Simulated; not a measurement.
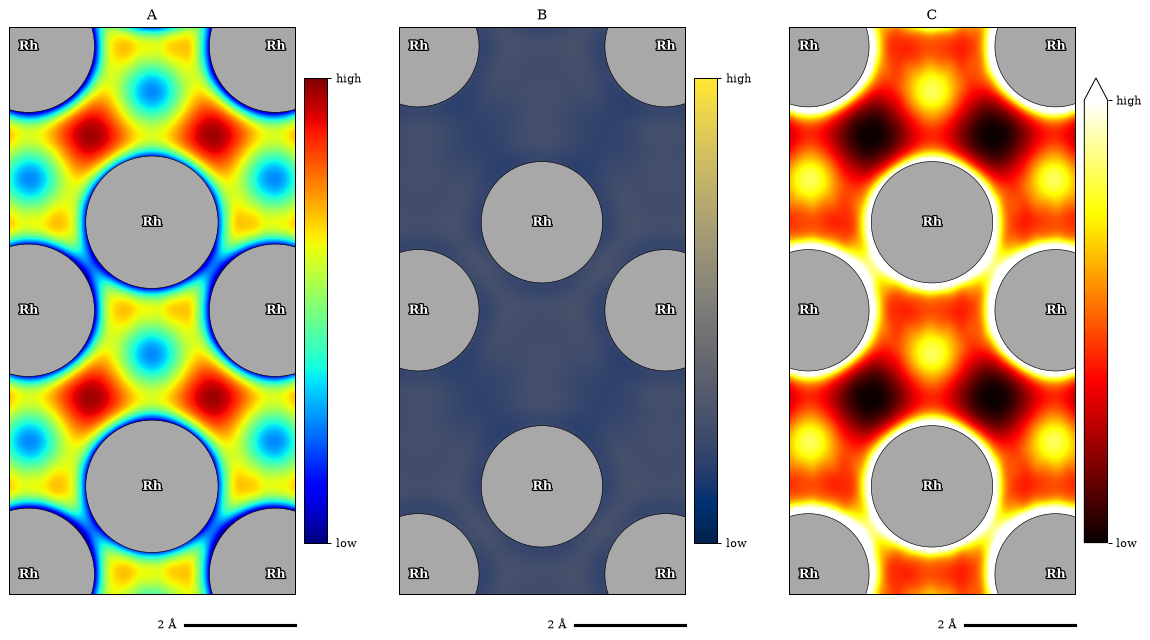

Rh: 3 fields on the (110) plane of the conventional cell, with unlabelled colour scales. Grey discs cover the atomic cores.

Space group P6₃/mmc; a cell that goes back to a database of computed crystals (as listed there, or changed since), not necessarily the ambient phase; computed pressure about −18 GPa in this cell.

All numbers below come from an electronic-structure code, Kohn-Sham DFT of a periodic cell, r2SCAN, built-in PAW.

```yaml
crystal:
  lattice:
    - [2.76692, 0.00000, 0.00000]
    - [-1.38346, 2.39622, 0.00000]
    - [0.00000, 0.00000, 4.48677]
  atoms:
    - { symbol: Rh, position: [0.33333, 0.66667, 0.25000] }
    - { symbol: Rh, position: [0.66667, 0.33333, 0.75000] }
```

### Match the panels to the quantities (electron localisation function, electrostatic potential energy of an electron and valence pseudo-density).

Panel A: electrostatic potential energy of an electron (low next to the atoms, rising into the space between them). Panel B: electron localisation function. Panel C: valence pseudo-density. From the grid: Rh–Rh (2.75 Å): ρ is about 0.33 e/Å³ halfway; the ELF is about 0.25 at the midpoint; no localised pair shows between them.

The r2SCAN single point behind this (2 atoms in its input) needed 3.2 s (wall time) on 2 threads of Arm Neoverse V2, with a peak memory of 0.4 GiB. The command was `dft run input.yaml --threads 2 --pin off --max-ram 5632MiB --backend cpu --events-out ev --progress --plain --runs-dir out`. The host was shared, so the time is rough. The program was a development build.
